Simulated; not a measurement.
Structure data:

```yaml
crystal:
  lattice:
    - [5.94551, 0.00000, 0.00000]
    - [0.00000, 5.94551, 0.00000]
    - [0.00000, 0.00000, 5.94551]
  atoms:
    - { symbol: Sn, position: [0.00000, 0.50000, 0.50000] }
    - { symbol: Se, position: [0.50000, 0.50000, 0.50000] }
    - { symbol: Sn, position: [0.50000, 0.50000, 0.00000] }
    - { symbol: Se, position: [0.00000, 0.50000, 0.00000] }
    - { symbol: Sn, position: [0.50000, 0.00000, 0.50000] }
    - { symbol: Se, position: [0.50000, 0.00000, 0.00841] }
    - { symbol: Se, position: [0.00000, 0.00000, 0.50000] }
    - { symbol: Sn, position: [0.00000, 0.00000, 0.00000] }
```

Q: Summarise the structure in words.

A: The material is SnSe. Strictly the space group is P4mm (No. 99, within 0.01 Å). It is a distorted form of a face-centred cubic structure, space group Fm-3m (No. 225) within 0.25 Å: rock salt (NaCl type). Content of the cell: 4 Sn, 4 Se (Z = 4). Around each Sn lie six Se in an octahedral arrangement at 2.92 to 3.02 Å. Each Se has six Sn in an octahedral arrangement at 2.92 to 3.02 Å. The bonds build a three-dimensional framework.

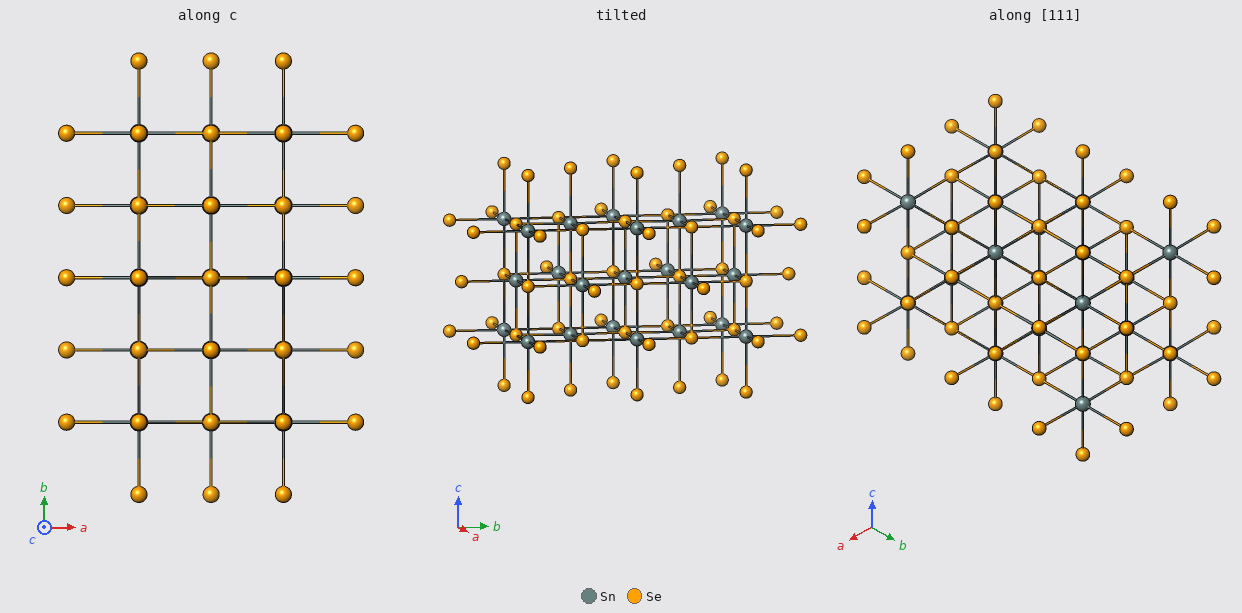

Structure drawing (ball-and-stick), viewed along the c axis, slightly off an axis and along [111]. Solid lines give the unit cell, repeated here 1×2×1 times. A few atoms beyond the faces are included. Colours: tin teal, selenium orange.

The starting point was a structure as deposited in the Crystallography Open Database. The cell was then strained or its atoms displaced on purpose. An electronic-structure calculation with the program was run on it.

Timing: the PBEsol single point behind this (8 atoms in its input) took 67 s of wall time on one thread (processor not recorded). The program was a development build.
